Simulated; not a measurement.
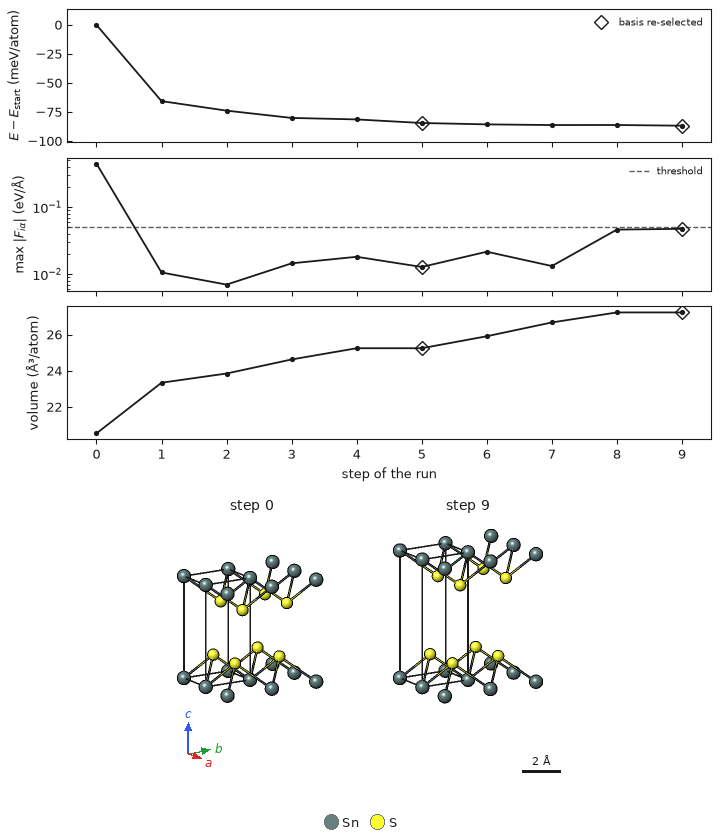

First and last geometry of a relaxation of crystalline SnS₂ (set up in P-3m1) (coarse preliminary run), with the history of the run. The picture is a ball-and-stick view of the cell of the calculation, repeated 2 × 2 × 1 with one cell outlined, seen slightly off an axis.

Level of theory: DFT PBE, scalar-relativistic, plane waves, PAW. Settings: plane-wave cutoff 420 eV; k-point mesh 6 × 6 × 4; occupations gaussian; smearing width 0.1 eV; no spin polarisation; cell and atoms relaxed; force threshold 0.05 eV/Å; at most 80 steps.

### What do the curves and the structures tell?

It converged. After 7 accepted moves (9 points after the start) the energy has fallen by 86.8 meV per atom. Largest force component: 0.45 eV/Å at the start, 0.048 eV/Å at the end. The pressure goes from 9.24 to −0.12 GPa. The SCF was repeated twice at an unchanged geometry on a basis and grid sized afresh for the cell, which shifted the energy by 3.1 meV per atom at most. The largest moves relative to the cell, 0.33 Å, are those of S atoms. Sn stays in place. The drawn cell changes as follows: a = b 3.598 → 3.703 Å (+2.9 %), c 5.494 → 6.878 Å (+25.2 %); the volume changes by +32.6 %. Among the contacts that change: S–Sn 2.533 → 2.601 Å. The space group stays P-3m1 (No. 164).

Limits of the set-up: without a dispersion correction the spacing of layers or molecules that only dispersion holds together is unreliable.

Time and hardware: a run of the PBE cell relaxation behind this (3 atoms in its input) took 23 s on one thread of Arm Neoverse V1, with a peak memory of 0.34 GiB. Command: `dft run input.yaml --threads 1 --pin off --max-ram 3072MiB --backend cpu --events-out ev --progress --plain --runs-dir out`. The host was shared with other jobs. The program was a development build.
